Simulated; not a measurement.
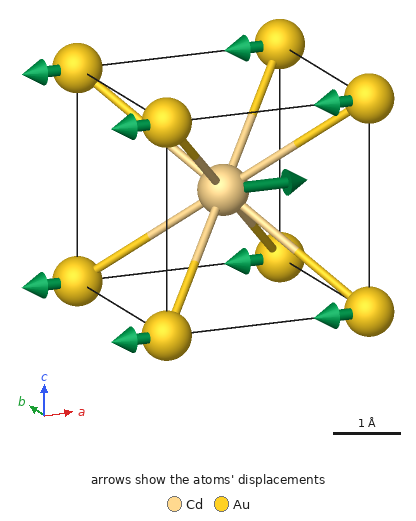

One vibrational mode of a crystal of CdAu at the zone centre. The green arrows are the displacements of the atoms (eigenvector over the root of the mass), of arbitrary overall length and sign. Style: ball-and-stick. Shown: the cell of the calculation, slightly off an axis.

Computed with DFT PBEsol, scalar-relativistic, plane waves, PAW.

Input
```yaml
crystal:
  lattice:
    - [3.3183886076, 0.0, 0.0]
    - [0.0, 3.3183886076, 0.0]
    - [0.0, 0.0, 3.3183886076]
  atoms:
    - { symbol: Cd, position: [0.5, 0.5, 0.5] }
    - { symbol: Au, position: [0.0, 0.0, 0.0] }
basis:
  ecutwfc: 420
kpoints:
  mp_grid: { grid: [12, 12, 12] }
hamiltonian:
  xc: pbesol
scf:
  occupations: { method: fermi_dirac, width: 0.15 }
output:
  eigenvalues: true
phonons:
  method: dfpt
  eigenvectors: true
```

Launched with:
```bash
dft run input.yaml --threads 1 --pin off --max-ram 3072MiB --backend cpu --events-out ev --progress --plain --runs-dir out
```

The frequencies depend somewhat on the k-mesh and the smearing.

> Describe the mode and give its frequency.

This is the T₁u mode (triply degenerate; one member of the set is drawn) at 122 cm⁻¹, the only optical level, infrared-active by symmetry. The Cd sublattice moves against the Au sublattice, along a; the kinetic energy is shared as Cd 64 %, Au 36 %. In this calculation the crystal has no gap, so free carriers would screen its infrared response.

A run of the PBEsol phonon calculation behind this took 43 s (wall time) on one thread of Arm Neoverse V1, with a peak memory of 0.71 GiB. The host was shared, and the program was a development build.
